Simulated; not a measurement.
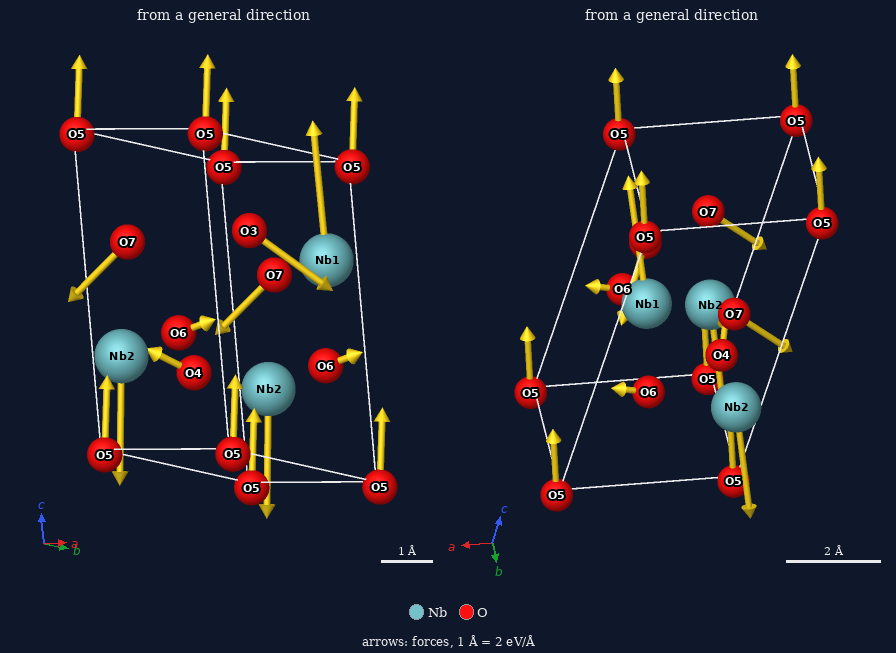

The crystal in a spheres-only representation, seen from two general directions. Lines trace the edges of the cell (the run's own, in a reduced setting). The arrows are the computed forces on the atoms.

System: Nb₂O₅. All computed values are from the program, DFT PBEsol, scalar-relativistic, plane waves, PAW. Settings: a kinetic-energy cutoff of 420 eV, k-points about 0.21 Å⁻¹ apart, Gaussian smearing of 0.05 eV, no spin polarisation.

Q: Would an optimiser stop at this geometry?

A: No. The atoms still feel forces of up to about 4.7 eV/Å, far above a usual threshold of 0.01 to 0.03 eV/Å.

Q: List the mean force on each species.

A: Mean magnitudes: about Nb 4.4 eV/Å, O 2.4 eV/Å.

The structure was taken from a structure listed in the Materials Project. The cell was then strained or its atoms displaced on purpose. An electronic-structure calculation with the program was run on it.

Run time: the PBEsol single point behind this (7 atoms in its input) took 63 s of wall time on 2 threads of Intel Xeon at 2.7 GHz, with a peak memory of 0.87 GiB. The host was shared, so the time is rough. The program was a development build.
